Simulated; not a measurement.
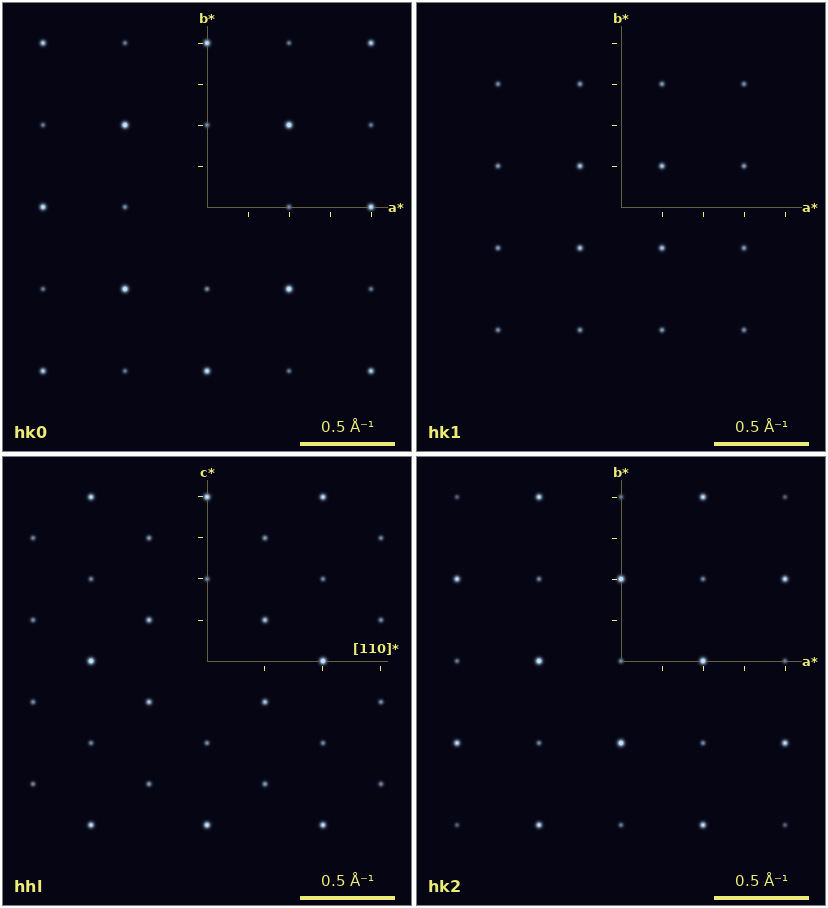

Simulated precession-type sections (X-rays; kinematic intensities, B = 0.5 Å²). The ticks mark integer indices of the conventional cell.

What cell do the layers give?

Answer. a* = 0.220, b* = 0.220, c* = 0.220 Å⁻¹; the cell is cubic with a = 4.55 Å.

List the systematic absences.

Answer. Reflections are present only under these conditions. hkl: h + k = 2n, h + l = 2n; hk0: h = 2n, k = 2n; hhl: h + l = 2n; h00: h = 2n. The lattice is face-centred (F).

Which space groups fit?

Answer. The intensities have Laue symmetry m-3m (the hk0 layer shows 4mm, hk1 shows 4mm). With these conditions the candidates are F432 (No. 209), F-43m (No. 216), Fm-3m (No. 225). Diffraction geometry alone does not choose among them; the structure has Fm-3m. The compound is Be2B. Structure: the end point of a relaxation with DFT PBEsol, scalar-relativistic, plane waves, PAW.

Timing: the PBEsol elastic-constant run behind this (3 atoms in its input) took 12 s of wall time on 4 threads of Arm Neoverse N1. The host was shared, so the time is rough. The program was a development build.
